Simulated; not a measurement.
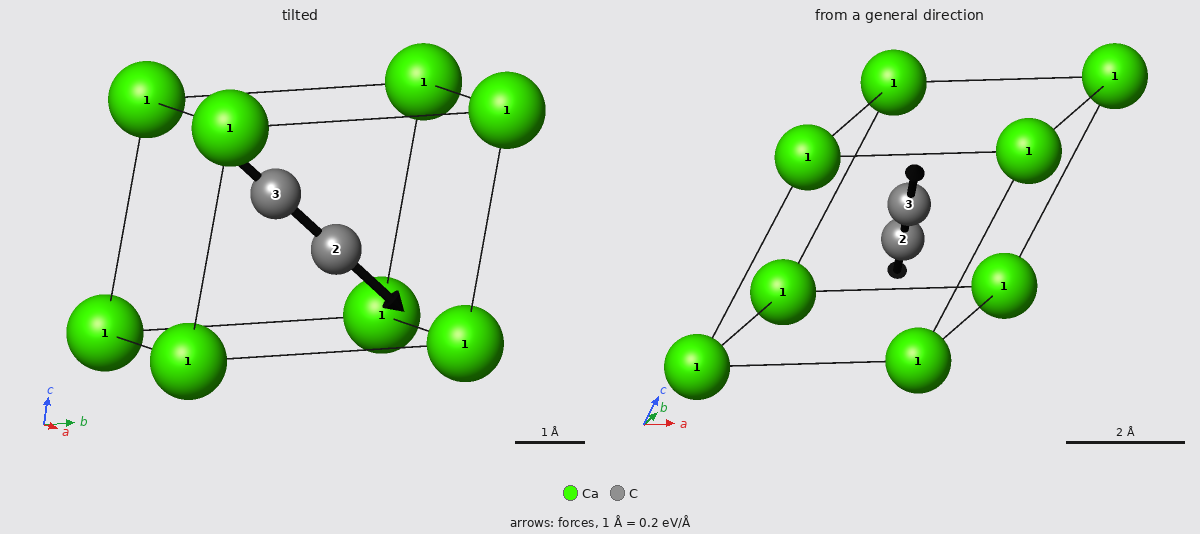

Spheres-only representation of a periodic structure, projected slightly off an axis and from a general direction. One cell (the run's own, in a reduced setting) is framed, with atoms on its boundary repeated. The arrows are the computed forces on the atoms.

System: CaC$_{2}$. Level of theory and settings: DFT LDA, scalar-relativistic, plane waves, PAW, a 420 eV plane-wave basis, k-points about 0.21 Å⁻¹ apart, Gaussian smearing of 0.05 eV, no spin polarisation.

### Is the structure at a minimum of the energy?

No. The atoms still feel forces of up to about 0.47 eV/Å, far above a usual threshold of 0.01 to 0.03 eV/Å.

### Identify the atom with the maximum force.

C2 and C3, about 0.47 eV/Å.

The structure comes from a structure listed in the Materials Project. Earlier steps of the study may have refined or changed the cell and positions. It went into a calculation with the program.

Cost: the LDA single point behind this (3 atoms in its input) needed 5.1 s of wall time on one thread (processor not recorded). The program was a development build.
